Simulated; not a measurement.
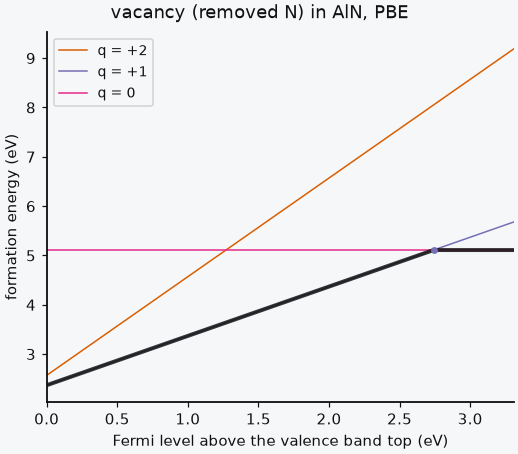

Calculation: charge states of a point defect in a periodic supercell, each relaxed, energies over the elements' standard states with the Fermi level at the host's valence band top, point-charge and potential alignment terms added, no band filling term, levels over that top; plane waves with PAW datasets; energies extrapolated to zero smearing. Level: PBE, allowed.

```tsv
setting	value
host atoms in supercell	16
wave cutoff	420 eV
k mesh	4×4×4
occupations	Gaussian
smearing width	0.01 eV
k shift	(0, 0, 0) (mesh steps)
start displacement	0 Å
defect kind	vacancy
removed element	N
defect place	(0.75, 0.75, 0.75) (fraction of the host cell vector)
host gap	3.312 eV
static dielectric xx yy zz	(8.66, 8.66, 8.66)
```

Structure:
```yaml
crystal:
  lattice:
    - [0.00000, 2.20160, 2.20160]
    - [2.20160, 0.00000, 2.20160]
    - [2.20160, 2.20160, 0.00000]
  atoms:
    - { symbol: Al, position: [0.00000, 0.00000, 0.00000] }
    - { symbol: N, position: [0.75000, 0.75000, 0.75000] }
```

Caption: Formation energy of each charge state against the Fermi level for vacancy (removed N) in AlN. The thick line follows the lowest charge state; the axis spans the host's computed gap.

The stable charge changes at 2.74 eV (+1/0) above the valence band top. Of the charges run, the lowest is +1 at the valence band top, +1 at mid-gap and 0 at the conduction band bottom, 3.31 eV higher. With the Fermi level at mid-gap the formation energy is 4.0 eV against the elements' standard states.

Limits of the calculation: bands overlap; charged cell in a neutralising background; coarse k mesh; narrow smearing for a metal; potential alignment in doubt; small supercell; starting moments lost; symmetry that the supercell leaves at the site kept.

One of the inputs:
```
crystal:
  lattice:
    - [0.0, 4.4031742015, -4.4031742015]
    - [4.4031742015, 4.4031742015, 0.0]
    - [4.4031742015, 0.0, -4.4031742015]
  atoms:
    - { symbol: Al, position: [-0.0036361708, -0.0036361708, 0.5109085123], spin: 0.25 }
    - { symbol: Al, position: [-0.0027801342, 0.5009267114, 0.5009267114] }
    - { symbol: Al, position: [0.5009267114, -0.0027801342, 0.5009267114] }
    - { symbol: Al, position: [0.5009267114, 0.5009267114, 0.5009267114] }
    - { symbol: Al, position: [-0.0036361708, -0.0036361708, 0.9963638292], spin: 0.25 }
    - { symbol: Al, position: [-0.0036361708, 0.5109085123, 0.9963638292], spin: 0.25 }
    - { symbol: Al, position: [0.5109085123, -0.0036361708, 0.9963638292], spin: 0.25 }
    - { symbol: Al, position: [0.5009267114, 0.5009267114, 0.9972198658] }
    - { symbol: "N", position: [0.1259101158, 0.6240898842, 0.1259101158] }
    - { symbol: "N", position: [0.6240898842, 0.1259101158, 0.1259101158] }
    - { symbol: "N", position: [0.6240898842, 0.6240898842, 0.1259101158] }
    - { symbol: "N", position: [0.1259101158, 0.1259101158, 0.6240898842] }
    - { symbol: "N", position: [0.1259101158, 0.6240898842, 0.6240898842] }
    - { symbol: "N", position: [0.6240898842, 0.1259101158, 0.6240898842] }
    - { symbol: "N", position: [0.625, 0.625, 0.625] }
  host:
    lattice:
      - [0.0, 2.2015871008, 2.2015871008]
      - [2.2015871008, 0.0, 2.2015871008]
      - [2.2015871008, 2.2015871008, 0.0]
    atoms:
      - { symbol: Al, position: [0.0, 0.0, 0.0] }
      - { symbol: "N", position: [0.75, 0.75, 0.75] }
total_charge: 2
basis:
  ecutwfc: 420
  xc_grid: 2
kpoints:
  mp_grid: { grid: [4, 4, 4], shift: [0.0, 0.0, 0.0] }
hamiltonian:
  xc: pbe
scf:
  occupations: { method: gaussian, width: 0.01 }
output:
  forces: true
  stress: false
  eigenvalues: true
  populations: true
  charged_corrections:
    defect_position: [0.125, 0.125, 0.125]
    epsilon: [[8.6591, 0.0, 0.0], [0.0, 8.6591, 0.0], [0.0, 0.0, 8.6591]]
  write_density: true
  write_potential: true
  elf: true
  volumetric_format: npy
magnetization:
  spin_polarized: true
relax:
  adjacent_minimum: "off"
  f_tol: 0.025
  max_steps: 45
```

Run as:
```bash
dft run input.yaml --threads 4 --pin off --max-ram 8192MiB --backend cpu --events-out ev --progress --plain --runs-dir out
```

Wall time of the runs: PBE single point (16 atoms), 3.3 s on 4 threads of Arm Neoverse V1; PBE relaxation (3 runs, 15 atoms), 6.4 to 16 s each on 4 threads of Arm Neoverse V2. This isn't a like-for-like benchmark. The machines were shared with other jobs. The program was a development build.
